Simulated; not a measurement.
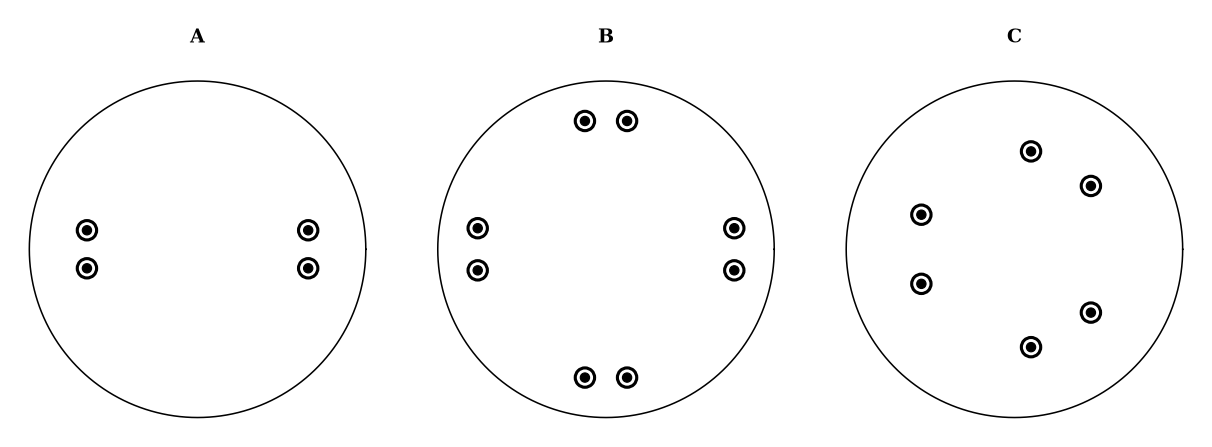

Stereographic projection: filled dots lie in the upper hemisphere, open rings in the lower. Each shows the poles of one general form. The c axis points at the viewer. Computed from the symmetry of the structures below (computed or model cells, partly hypothetical).

**Match each stereogram to its crystal.**
1. ZrS, P4/nmm, No. 129, origin choice 1
2. CdAu, P-6m2, No. 187
3. CsO, Immm, No. 71

A is 3 (point group mmm); B is 1 (point group 4/mmm); C is 2 (point group -6m2).

Timing: 3 timed runs behind this (inputs of 2 to 4 atoms) took 4.5 to 22 s of wall time each, on one thread (processor not recorded). The program was a development build.
